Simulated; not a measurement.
**Run report: Ba₃Ti₃HO₉, molecular dynamics (part 2 of 2)**

The same run, continued: Ba₃Ti₃HO₉ (slab, 16 atoms in the cell); DFT PBE, scalar-relativistic, plane waves, PAW, PAW set soft_1, spin-polarised; cutoff 420 eV, 2×2×1 k-mesh, Fermi–Dirac smearing of 0.05 eV, collinear spins. The structure derives from an entry of the Crystallography Open Database. The input holds or restrains some coordinates. It belongs to a series of runs on one base structure; here: dynamics from the last frame of the run before.

Geometry of the input (Å; fractional positions):
```
5.6547  0.0000  0.0000
0.0000  6.9552  0.0000
0.0000  0.0000  17.0664
Ba 0.0000  0.0000  0.0586
Ti 0.4728  0.1422  0.1497
O  0.7554  0.0112  0.2031
O  0.5000  0.0116  0.0603
O  0.2501  -0.0435  0.1997
Ba 0.0065  0.3315  0.2676
Ti 0.0000  0.4845  0.0586
O  0.1335  0.3042  0.1298
O  0.6074  0.3351  0.1909
O  0.7561  0.3833  0.0196
Ba 0.4441  0.6303  0.1385
Ti 0.9706  0.8094  0.2392
O  0.2384  0.6342  0.2930
O  -0.0195  0.6882  0.1332
O  0.7712  0.6623  0.2897
H  0.3793  0.7222  0.3052
```

What the program printed, continued:
```
md step    49: t =    24.50 fs  T =  1706.0 K  F+E_penalty+E_count = -30485.84521411 eV  E_kin = 2.866663 eV  (15 SCF iters)
md step    50: t =    25.00 fs  T =  1696.4 K  F+E_penalty+E_count = -30485.85421204 eV  E_kin = 2.850615 eV  (15 SCF iters)
md step    51: t =    25.50 fs  T =  1730.5 K  F+E_penalty+E_count = -30485.82580338 eV  E_kin = 2.907953 eV  (15 SCF iters)
md step    52: t =    26.00 fs  T =  1711.3 K  F+E_penalty+E_count = -30485.78382735 eV  E_kin = 2.875673 eV  (15 SCF iters)
md step    53: t =    26.50 fs  T =  1690.2 K  F+E_penalty+E_count = -30485.74070892 eV  E_kin = 2.840253 eV  (14 SCF iters)
md step    54: t =    27.00 fs  T =  1631.4 K  F+E_penalty+E_count = -30485.69945730 eV  E_kin = 2.741398 eV  (14 SCF iters)
md step    55: t =    27.50 fs  T =  1618.0 K  F+E_penalty+E_count = -30485.67871042 eV  E_kin = 2.718910 eV  (15 SCF iters)
md step    56: t =    28.00 fs  T =  1587.0 K  F+E_penalty+E_count = -30485.69109486 eV  E_kin = 2.666729 eV  (15 SCF iters)
md step    57: t =    28.50 fs  T =  1537.1 K  F+E_penalty+E_count = -30485.73383086 eV  E_kin = 2.582957 eV  (15 SCF iters)
md step    58: t =    29.00 fs  T =  1595.9 K  F+E_penalty+E_count = -30485.80886707 eV  E_kin = 2.681725 eV  (13 SCF iters)
md step    59: t =    29.50 fs  T =  1711.6 K  F+E_penalty+E_count = -30485.91017598 eV  E_kin = 2.876159 eV  (13 SCF iters)
md step    60: t =    30.00 fs  T =  1716.1 K  F+E_penalty+E_count = -30486.01469402 eV  E_kin = 2.883681 eV  (13 SCF iters)
md step    61: t =    30.50 fs  T =  1706.3 K  F+E_penalty+E_count = -30486.09164071 eV  E_kin = 2.867224 eV  (13 SCF iters)
md step    62: t =    31.00 fs  T =  1655.0 K  F+E_penalty+E_count = -30486.10716185 eV  E_kin = 2.781067 eV  (12 SCF iters)
md step    63: t =    31.50 fs  T =  1679.7 K  F+E_penalty+E_count = -30486.05647109 eV  E_kin = 2.822534 eV  (12 SCF iters)
md step    64: t =    32.00 fs  T =  1713.6 K  F+E_penalty+E_count = -30485.98117432 eV  E_kin = 2.879566 eV  (12 SCF iters)
md step    65: t =    32.50 fs  T =  1675.7 K  F+E_penalty+E_count = -30485.95008310 eV  E_kin = 2.815830 eV  (11 SCF iters)
md step    66: t =    33.00 fs  T =  1742.5 K  F+E_penalty+E_count = -30486.02288209 eV  E_kin = 2.927995 eV  (11 SCF iters)
md step    67: t =    33.50 fs  T =  1796.9 K  F+E_penalty+E_count = -30486.18776248 eV  E_kin = 3.019516 eV  (11 SCF iters)
md step    68: t =    34.00 fs  T =  2065.5 K  F+E_penalty+E_count = -30486.35528370 eV  E_kin = 3.470832 eV  (12 SCF iters)
md step    69: t =    34.50 fs  T =  2040.8 K  F+E_penalty+E_count = -30486.43301067 eV  E_kin = 3.429251 eV  (12 SCF iters)
md step    70: t =    35.00 fs  T =  1992.8 K  F+E_penalty+E_count = -30486.41920569 eV  E_kin = 3.348616 eV  (12 SCF iters)
md step    71: t =    35.50 fs  T =  1935.5 K  F+E_penalty+E_count = -30486.36016867 eV  E_kin = 3.252345 eV  (12 SCF iters)
md step    72: t =    36.00 fs  T =  1897.1 K  F+E_penalty+E_count = -30486.29709664 eV  E_kin = 3.187789 eV  (12 SCF iters)
md step    73: t =    36.50 fs  T =  1925.1 K  F+E_penalty+E_count = -30486.26153369 eV  E_kin = 3.234936 eV  (12 SCF iters)
md step    74: t =    37.00 fs  T =  1877.3 K  F+E_penalty+E_count = -30486.26334249 eV  E_kin = 3.154502 eV  (11 SCF iters)
md step    75: t =    37.50 fs  T =  1867.1 K  F+E_penalty+E_count = -30486.30144116 eV  E_kin = 3.137433 eV  (11 SCF iters)
preconditioner: auto → Resta (q_TF=auto, 2.051 Å⁻¹)  ε∞=2.6  [insulator: Δε(μ)=0.928 eV  Ē_g=10.717 eV  σ=0.050 eV  W_g
[...]
SCF iter   4: F=—  HF=-30486.184232 eV  |F-HF|=—  |Δ(HF+E_count)|=   1.18e-3  Δρ=2.48e-4 (↑2.34e-4 ↓2.48e-4)  dr2=1.60e-3  dr2_m=5.06e-5  M=1.000 μB ∫|m|=1.109 μB  β_m=0.39  ethr=8.21e-7  ⟨swp⟩=3.0  Hψ=1136  notcnv=0
SCF iter   5: F=—  HF=-30486.184117 eV  |F-HF|=—  |Δ(HF+E_count)|=   1.15e-4  Δρ=6.67e-5 (↑6.67e-5 ↓6.53e-5)  dr2=3.76e-5  dr2_m=1.81e-5  M=1.000 μB ∫|m|=1.109 μB  β_m=0.46  ethr=8.21e-7  ⟨swp⟩=2.1  Hψ=947  notcnv=0
SCF iter   6: F=—  HF=-30486.184156 eV  |F-HF|=—  |Δ(HF+E_count)|=   3.87e-5  Δρ=3.96e-5 (↑3.96e-5 ↓3.12e-5)  dr2=1.33e-5  dr2_m=4.47e-6  M=1.000 μB ∫|m|=1.108 μB  β_m=0.48  ethr=3.11e-8  ⟨swp⟩=3.0  Hψ=1126  notcnv=0
SCF iter   7: F=—  HF=-30486.184162 eV  |F-HF|=—  |Δ(HF+E_count)|=   5.92e-6  Δρ=1.85e-5 (↑1.85e-5 ↓1.56e-5)  dr2=4.52e-6  dr2_m=8.61e-7  M=1.000 μB ∫|m|=1.107 μB  β_m=0.45  ethr=1.10e-8  ⟨swp⟩=3.0  Hψ=988  notcnv=0
SCF iter   8: F=—  HF=-30486.184163 eV  |F-HF|=—  |Δ(HF+E_count)|=   4.62e-7  Δρ=8.21e-6 (↑8.21e-6 ↓6.84e-6)  dr2=4.03e-7  dr2_m=2.30e-7  M=1.000 μB ∫|m|=1.107 μB  β_m=0.55  ethr=3.74e-9  ⟨swp⟩=2.0  Hψ=978  notcnv=0
SCF iter   9: F=—  HF=-30486.184163 eV  |F-HF|=—  |Δ(HF+E_count)|=   3.33e-7  Δρ=5.47e-6 (↑5.47e-6 ↓4.96e-6)  dr2=6.50e-7  dr2_m=3.73e-8  M=1.000 μB ∫|m|=1.107 μB  β_m=0.55  ethr=8.26e-11  ⟨swp⟩=5.0  Hψ=2145  notcnv=0
iter 10 did not close the SCF: its close was put off for a magnetic moment that had not settled (scf_convergence_deferred on its scf_iter line)
SCF iter  10: F=-30486.184163 eV  HF=-30486.184163 eV  |F-HF|=1.67e-8  |Δ(HF+E_count)|=   6.29e-8  Δρ=2.02e-6 (↑1.14e-6 ↓2.02e-6)  dr2=3.04e-8  dr2_m=8.76e-9  M=1.000 μB ∫|m|=1.107 μB  β_m=0.56  ethr=8.26e-11  ⟨swp⟩=3.0  Hψ=2207  notcnv=0
iter 11 did not close the SCF: its close was put off for a magnetic moment that had not settled (scf_convergence_deferred on its scf_iter line)
SCF iter  11: F=-30486.184163 eV  HF=-30486.184163 eV  |F-HF|=8.41e-9  |Δ(HF+E_count)|=   3.31e-9  Δρ=9.89e-7 (↑9.89e-7 ↓5.94e-7)  dr2=1.19e-8  dr2_m=1.28e-9  M=1.000 μB ∫|m|=1.107 μB  β_m=0.50  ethr=2.51e-11  ⟨swp⟩=2.2  Hψ=2104  notcnv=0
SCF iter  12: F=-30486.184163 eV  HF=-30486.184163 eV  |F-HF|=6.55e-11  |Δ(HF+E_count)|=  9.90e-10  Δρ=4.34e-7 (↑4.34e-7 ↓2.84e-7)  dr2=1.24e-9  dr2_m=4.07e-10  M=1.000 μB ∫|m|=1.107 μB  ethr=9.83e-12  ⟨swp⟩=1.8  Hψ=1665  notcnv=0
SCF 111 converged in 12 iterations: F = -30486.184163 eV  dr2 = 1.24e-9
md step   110: t =    55.00 fs  T =  1519.2 K  F+E_penalty+E_count = -30486.18416278 eV  E_kin = 2.552801 eV  (12 SCF iters)
```

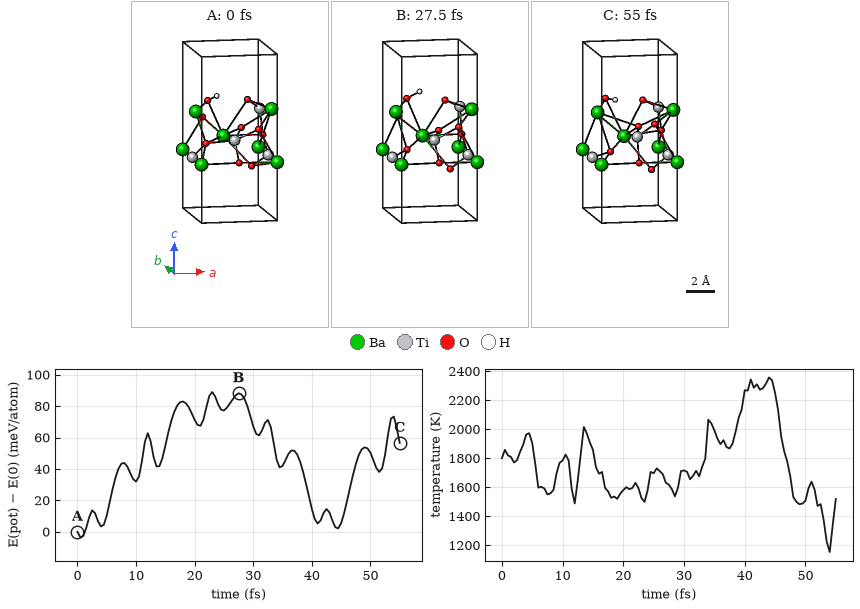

**Figure 1.** Frames of the molecular dynamics (ball-and-stick, simulation cell, with the vacuum cut short, seen slightly off an axis) above the curves, on which the letters mark them. The trajectory kept here has 111 frames over 55 fs. The temperature starts at 1800 K, ranges from 1154 to 2357 K and averages 1821 K over the second half. The potential energy ends 56.6 meV/atom above its first value. With the common drift removed, the root-mean-square displacement is 0.42 Å, and O8 has moved furthest (0.70 Å).

```
SCF converged after 12 iterations
Magnetization: 0.9999 μB (61.0000 up, 60.0000 down)
Absolute magnetization: 1.1077 μB (∫|ρ↑−ρ↓|, with the PAW one-centre terms)
Spin contamination: 0.0031 ħ² per cell (⟨S²⟩ above its minimum at these occupations)
Per-site moments (μB) at R_I (Å): [(0.0155756759072406, 0.9868636845196509), (0.0010430566126407082, 0.686120842296301), (0.00015543763037109443, 0.7323447317545546), (0.0011635805850851609, 0.7920658864403006), (-0.00020851823179974838, 0.7807824087050967), (0.0004433112196298553, 0.9722945351558625), (0.23670120902772884, 0.6751795146336126), (-0.011185534843781328, 0.7451139571584824), (0.002495498199015532, 0.686120842296301), (-0.019897595821440423, 0.6751795146336126), (0.02750299261923774, 1.119026340951494), (0.0019603881850509767, 0.7278149764241619), (-2.545939130633117e-5, 0.3800964883388253), (-0.008945813905461068, 0.7669400281432982), (-0.000401133701681628, 0.7278149764241619), (5.924228665460037e-6, 0.3800964883388253)]
Free energy (F): -30486.184163 eV
Harris-Foulkes:  -30486.184163 eV  (|F-HF|=6.55e-11)
Internal energy: -30486.184131 eV  (E = F + TS)
E sigma→0 (E₀):  -30486.184147 eV
Entropy (-TS):   -0.000031 eV (-0.002 meV/atom)
Fermi energy:    1.326890 eV
--- Per-component energies (eV) ---
  E_band       = -1764.162758
  E_kinetic    = 2860.185543
  E_local      = -52865.892601  (includes V_loc(G=0)·N_el)
  E_nonlocal   = 933.856324
  E_hartree    = 25002.424782
  E_xc         = -1601.574435
  E_vxc        = -1660.853078  (∫ρ·V_xc dr)
  E_paw        = -20176.243827  (= ΣΔE_a)
  E_vpaw       = -1036.313802  (= ΣTr[D̂ρ^β])
  E_aug_tail   = 0.005451  (compensation charges beyond the density's cutoff)
  E_ewald      = 15361.054632
  E_smearing   = -0.000031  (= −TS)
  E_closure    = -0.000000  (closes the sum)
  Σ components = -30486.184163   (vs F -30486.184163, Δ=0.00e0)
--- Forces (eV/Å), atoms counted from 1 ---
  atom   1  Ba    -0.28902612    -0.16532375    -1.16460537
  atom   2  Ti    -2.04915371    -0.42340135    -2.38541291
  atom   3  O      1.37062630     1.16968215    -0.77059420
  atom   4  O      0.75314449    -0.95194007     1.95942924
  atom   5  O     -0.54068216    -1.94975218    -0.09887433
  atom   6  Ba    -1.06129431     1.59679311     0.42120070
  atom   7  Ti     1.39157517     1.68647529     2.23115898
  atom   8  O     -0.66269820     0.51727760    -0.09261777
  atom   9  O      1.00096332     3.58477407     0.66398178
  atom  10  O     -1.77862071    -0.49114608    -1.08360505
  atom  11  Ba     1.07490273    -1.35319391     0.40141055
  atom  12  Ti    -1.46863939    -2.69522711     1.84584896
  atom  13  O     -3.46863157    -0.62594082    -0.19805039
  atom  14  O      0.50952482    -0.20792525    -2.12258961
  atom  15  O      1.90590731    -0.71485798     0.18880043
  atom  16  H      3.31209382     1.02370938     0.20451043
  max |Σ_I F_I| component: 8.55e-6 eV/Å
--- MD trajectory: 110 steps, t = 0.0 → 55.0 fs ---
  final state: T = 1519.2 K   F+E_penalty+E_count = -30486.18416278 eV   E_kin = 2.552801 eV
```

Trajectory as extended XYZ (Å, eV, eV/Å), 6 of the 111 frames kept, from step=0 to step=110:
```
16
Lattice="5.6547 0.0000 0.0000 0.0000 6.9552 0.0000 0.0000 0.0000 17.0664" Properties=species:S:1:pos:R:3:forces:R:3 step=0 time_fs=0.0 energy=-30487.08973 temperature=1800.0
Ba    0.0000    0.0000    1.0000   -0.8310   0.5502  -0.7385
Ti    2.6734    0.9892    2.5540   -1.2554  -4.3084   1.1334
O     4.2718    0.0780    3.4666    1.0967  -1.4869   0.1335
O     2.8274    0.0804    1.0291    0.3094  -0.0358  -0.5948
O     1.4142   -0.3028    3.4079    0.3660   1.2690   0.4163
Ba    0.0369    2.3056    4.5671   -1.0431  -0.3617   0.6837
Ti    0.0000    3.3698    1.0000   -0.3712  -0.7993   1.5266
O     0.7546    2.1156    2.2144    1.2202   0.5419  -1.7973
O     3.4347    2.3308    3.2580    0.7441   2.8540   0.8145
O     4.2755    2.6659    0.3352    0.0915   0.3977  -0.1800
Ba    2.5113    4.3838    2.3630    1.7373   1.3872   0.5966
Ti    5.4886    5.6298    4.0818   -1.5215   0.2243  -0.7859
O     1.3481    4.4109    5.0001    1.1270   1.9726   0.0155
O    -0.1102    4.7863    2.2738   -0.8427  -0.8854  -0.3575
O     4.3607    4.6066    4.9436    0.3544   0.2337  -0.3744
H     2.1448    5.0230    5.2084   -1.1818  -1.5530  -0.4917
16
Lattice="5.6547 0.0000 0.0000 0.0000 6.9552 0.0000 0.0000 0.0000 17.0664" Properties=species:S:1:pos:R:3:forces:R:3 step=22 time_fs=11.0 energy=-30486.37115 temperature=1784.4
Ba    0.0000    0.0000    1.0000   -1.4687   0.4221  -1.2140
Ti    2.5900    0.8119    2.5612    3.2142   2.9684   2.1045
O     4.2532    0.2534    3.4624    1.3090  -3.2008   0.6947
O     2.8274    0.0804    1.0291    0.0003  -0.8934  -1.2014
O     1.3243   -0.1822    3.3907   -0.7954  -0.7537   1.5766
Ba    0.0280    2.2576    4.5595   -1.3438  -0.4151  -0.2727
Ti    0.0000    3.3698    1.0000   -0.4363   0.3248   0.5072
O     0.7332    2.1043    2.0532    1.5873  -0.2314  -0.0718
O     3.4478    2.4327    3.0995   -1.2500  -0.0397  -0.0548
O     4.2799    2.7874    0.2847   -0.6215  -0.1209  -0.8074
Ba    2.4732    4.4272    2.3751    2.2487  -0.0132  -0.2818
Ti    5.5002    5.5564    4.1380   -2.6765  -0.1029  -0.8562
O     1.3513    4.4446    5.1505   -4.8916  -0.9215  -0.0160
O    -0.1273    4.7943    2.2556   -0.7120  -0.1394   1.1838
O     4.2454    4.5598    4.9064    1.5758   1.1888  -0.8991
H     2.0940    4.8666    4.8652    4.2604   1.9279  -0.3914
16
Lattice="5.6547 0.0000 0.0000 0.0000 6.9552 0.0000 0.0000 0.0000 17.0664" Properties=species:S:1:pos:R:3:forces:R:3 step=44 time_fs=22.0 energy=-30485.82098 temperature=1630.3
Ba    0.0000    0.0000    1.0000   -1.8494  -0.0369  -1.5739
Ti    2.5523    0.6456    2.5985    5.3741   6.0694   2.0739
O     4.2828    0.2441    3.5429    0.0865  -2.3897   0.4250
O     2.8274    0.0804    1.0291   -0.0687  -1.3438  -1.4640
O     1.2099   -0.1046    3.3964   -1.2673  -1.1120   1.8630
Ba    0.0210    2.2123    4.5657   -1.2413  -0.3776  -0.9468
Ti    0.0000    3.3698    1.0000   -2.5671   1.9791  -1.1048
O     0.7859    2.0936    1.8310    1.9353  -1.4152   1.4985
O     3.3293    2.5222    3.0104   -0.6698  -2.1191   0.5887
O     4.2655    2.8936    0.1489    0.5006   0.0773  -0.0528
Ba    2.4738    4.4763    2.3579    1.8091  -0.2712  -0.2147
Ti    5.4720    5.4968    4.2182    0.4904   1.8917  -2.5189
O     1.3298    4.4873    5.1789   -4.8544   0.2729  -1.2563
O    -0.1629    4.8050    2.2830   -0.4136  -0.5538   1.2401
O     4.2344    4.6175    4.8733   -1.1671  -0.9852   0.9557
H     2.2240    4.4530    5.3451    3.9028   0.3140   0.4873
16
Lattice="5.6547 0.0000 0.0000 0.0000 6.9552 0.0000 0.0000 0.0000 17.0664" Properties=species:S:1:pos:R:3:forces:R:3 step=66 time_fs=33.0 energy=-30486.02288 temperature=1742.5
Ba    0.0000    0.0000    1.0000   -1.5450  -0.4268  -1.4638
Ti    2.6045    0.5864    2.7051    3.1122   4.3443   1.2642
O     4.2843    0.0624    3.7080   -1.5146  -0.3731  -0.4689
O     2.8274    0.0804    1.0291   -0.0908  -0.6775   1.0516
O     1.0209   -0.0789    3.4827    2.4784   0.8581   0.0109
Ba    0.0411    2.1713    4.5543   -1.3956  -0.1416  -0.9882
Ti    0.0000    3.3698    1.0000   -3.5505   2.0708  -1.2681
O     0.9038    2.0683    1.7033    1.0760  -0.7652   1.1383
O     3.2374    2.4508    3.0625   -0.4721  -2.6518   0.5595
O     4.2314    3.0491    0.0132    1.7671   0.2138   1.1815
Ba    2.4951    4.5183    2.3286    1.6784  -0.8765   0.1471
Ti    5.4686    5.4940    4.2503   -1.1126   0.5090  -1.9657
O     1.2706    4.5203    5.0997   -5.3945   1.6444  -3.6929
O    -0.2194    4.7759    2.3866    0.0783  -1.1621   0.2983
O     4.1481    4.6970    4.9138   -0.4791  -1.1606   0.8139
H     1.9368    4.2446    5.5926    5.3644  -1.4054   3.3822
16
Lattice="5.6547 0.0000 0.0000 0.0000 6.9552 0.0000 0.0000 0.0000 17.0664" Properties=species:S:1:pos:R:3:forces:R:3 step=88 time_fs=44.0 energy=-30487.04192 temperature=2357.1
Ba    0.0000    0.0000    1.0000   -0.9117  -0.5001  -1.2166
Ti    2.7103    0.5787    2.8078    0.7104   2.4541   0.2780
O     4.1284   -0.1750    3.8759   -1.8049   2.2628  -1.7459
O     2.8274    0.0804    1.0291    0.4250  -0.7658   2.0375
O     0.9578    0.0375    3.5560    2.2855  -0.0701  -0.3426
Ba    0.0858    2.1355    4.5444   -1.2291   0.7642  -0.1631
Ti    0.0000    3.3698    1.0000   -0.3350   0.9158   1.1318
O     1.0353    1.9960    1.6533   -0.8106   1.3887  -0.1165
O     3.1798    2.2815    3.2042    0.1108  -0.8551   0.1571
O     4.3310    3.1817   -0.0290    0.0651  -0.1784   0.2649
Ba    2.5487    4.5350    2.2984    1.4294  -1.3528   0.5843
Ti    5.4603    5.5282    4.2245   -2.4952  -2.3040   0.5769
O     1.2005    4.4767    5.0827   -1.1251  -0.2358  -0.2283
O    -0.2633    4.6666    2.5384    0.4834  -1.0687  -1.6403
O     4.0527    4.6799    4.9337    1.3251  -0.6616   0.1114
H     2.1129    4.7139    5.2198    1.8769   0.2068   0.3114
16
Lattice="5.6547 0.0000 0.0000 0.0000 6.9552 0.0000 0.0000 0.0000 17.0664" Properties=species:S:1:pos:R:3:forces:R:3 step=110 time_fs=55.0 energy=-30486.18416 temperature=1519.2
Ba    0.0000    0.0000    1.0000   -0.2890  -0.1653  -1.1646
Ti    2.7826    0.5980    2.8776   -2.0492  -0.4234  -2.3854
O     3.9113   -0.2828    3.9275    1.3706   1.1697  -0.7706
O     2.8274    0.0804    1.0291    0.7531  -0.9519   1.9594
O     1.0891    0.1580    3.5994   -0.5407  -1.9498  -0.0989
Ba    0.1338    2.1015    4.5300   -1.0613   1.5968   0.4212
Ti    0.0000    3.3698    1.0000    1.3916   1.6865   2.2312
O     1.0809    2.0500    1.5938   -0.6627   0.5173  -0.0926
O     3.1912    2.1288    3.3841    1.0010   3.5848   0.6640
O     4.3907    3.2493   -0.0329   -1.7786  -0.4911  -1.0836
Ba    2.5956    4.5402    2.2934    1.0749  -1.3532   0.4014
Ti    5.3677    5.5260    4.1979   -1.4686  -2.6952   1.8458
O     1.1997    4.5034    5.1480   -3.4686  -0.6259  -0.1980
O    -0.2839    4.4995    2.6477    0.5095  -0.2079  -2.1226
O     4.0211    4.6344    4.9084    1.9059  -0.7149   0.1888
H     2.0105    4.8920    4.9460    3.3121   1.0237   0.2045
```

Key numbers:

- outcome: finished
- mean temperature over the second half: 1821 K
- trajectory: 110 steps, 55 fs
- ensemble: nvt_langevin
- temperature in the input: 1800.0 K
- time step: 0.5 fs
- electrons treated: 121
- potential energy (free energy of the electrons) (last step): −30486.1842 eV
- Fermi energy (last step): 1.327 eV
- net moment of the cell (last step): 1.00 μB
- integrated absolute moment (last step): 1.11 μB
- largest force (length of the vector) (last step), held atoms and coordinates included: 3.781 eV/Å
- wall time: 29 min (CPU time 57 min)
- peak memory: 1.3 GiB

The electronic state found may not be the lowest one. The k-point mesh may be coarse for a cell of this size, so the results may not be converged. So short a trajectory is not equilibrated.
